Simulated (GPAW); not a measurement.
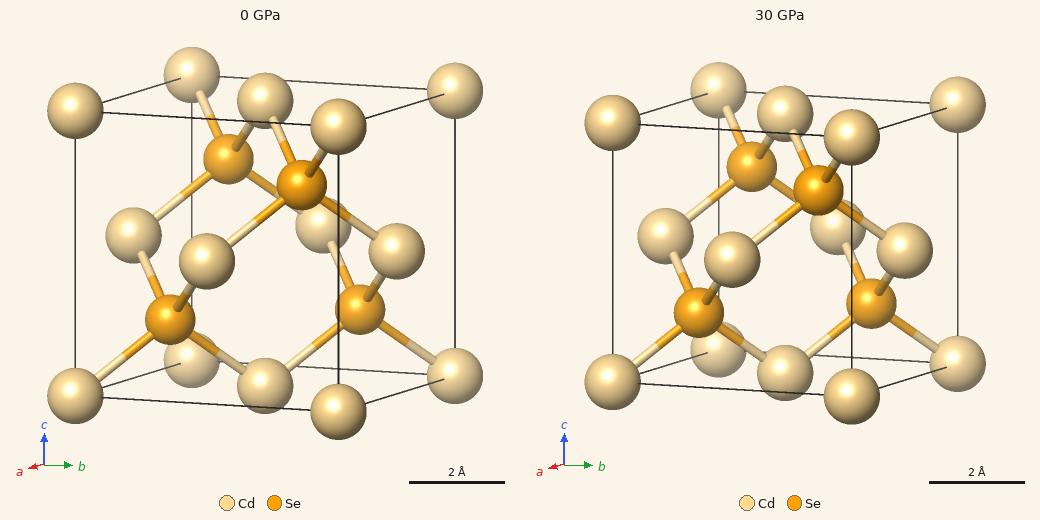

CdSe, zinc blende type, space group F-43m (No. 216), relaxed (cell and atoms) under a series of hydrostatic pressures; the conventional cell is drawn at the lowest and the highest, to one scale (sticks follow a distance rule). The start was a structure listed in the Materials Project.

Alike in all runs: GPAW 26.7.0; functional PBEsol; potentials PAW data sets generated in the run's folder for this functional; cutoff 600 eV; k mesh 8 × 8 × 8 on the run's cell of 2 atoms; occupations fermi-dirac, width 0.05 eV; no spin polarisation; no spin-orbit coupling.

| pressure (GPa) | volume (Å³/atom) | a (Å) | gap (eV) |
| --- | --- | --- | --- |
| 0.1 | 27.985 | 6.072 | 0.49 |
| 2.0 | 27.068 | 6.005 | 0.55 |
| 4.9 | ? | ? | ? |
| 10.0 | 24.430 | 5.803 | 0.74 |
| 20.0 | 22.407 | 5.638 | 0.88 |
| 29.9 | 21.008 | 5.519 | 0.97 |

**Fit a third-order Birch-Murnaghan equation to the rows given and use it to fill in the volume that is left out.**

The fit gives V0 = 28.02 Å³/atom, B0 = 53 GPa and B0′ = 4.6, which puts the volume at 4.9 GPa at 25.93 Å³/atom. The run gave volume 25.932 Å³/atom; a 5.920 Å; gap 0.63 eV.

**How does the gap move over the whole range?**

It widens from 0.49 to 0.97 eV.

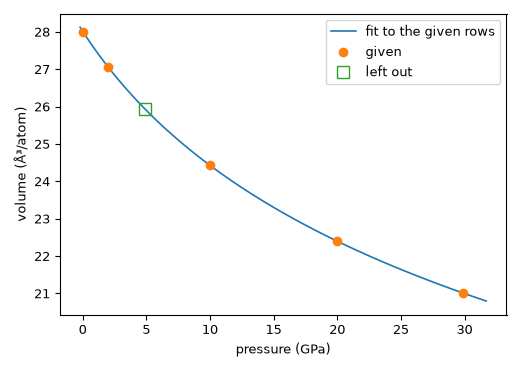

Volume against pressure, with the fit. The structure was kept in its own symmetry, so a change to another phase within this range wouldn't be seen. Gaps are the least found among the computed k-points, which can miss the band edges.

Caveat: the grids may change between steps.

Cost: 6 timed runs behind this (PBEsol cell relaxation; inputs of 2 atoms) took 65 s to 2 min of wall time each (median 93 s), on one thread of Intel Xeon Platinum 8375C (Ice Lake). The hosts were shared, so the times are rough.
